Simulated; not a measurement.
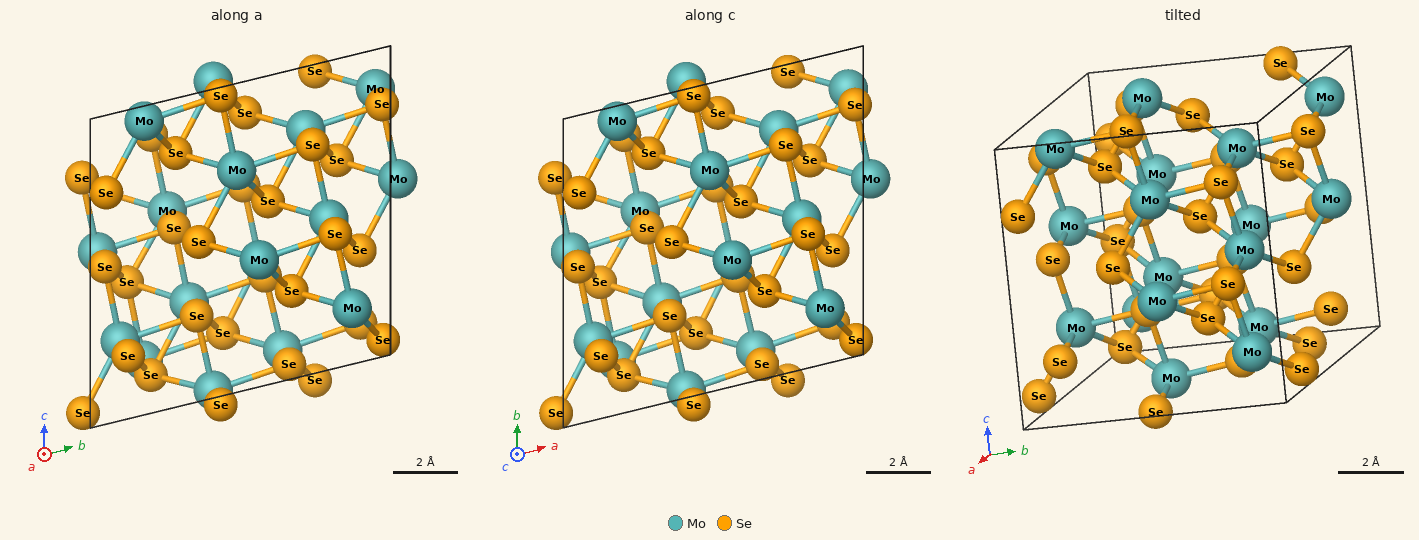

The crystal in a ball-and-stick representation, seen along the a axis, along the c axis and slightly off an axis. The box is the simulation cell; atoms on or close to its faces, edges and corners are drawn wherever they repeat. Cell: a = 10.197 Å, b = 10.197 Å, c = 10.197 Å, α = 71.91°, β = 71.91°, γ = 71.91°.

Explain the picture.

The formula is Mo₇Se₁₃. Space group: R3 (No. 146). Lattice: rhombohedral (trigonal R). One cell contains 14 Mo, 26 Se, 40 atoms in all. The coordination shell of Mo holds six Se at about 2.5 to 2.9 Å. Some metal-metal contacts may not be counted. By contacts within bonding range, the coordination numbers are Se 3 to 4 (mean 3.2). Some metal-metal contacts may not be counted. The bonds build a three-dimensional framework.

The initial geometry was a structure listed in the Materials Project, repeated into a supercell with a point defect put in. The atoms were relaxed in a fixed cell with DFT PBE, scalar-relativistic, plane waves, PAW.

The PBE relaxation behind this (40 atoms in its input) needed 37 min of wall time on 4 threads of Arm Neoverse V1, with a peak memory of 6.5 GiB. The host was shared, so the time is rough. The program was a development build.
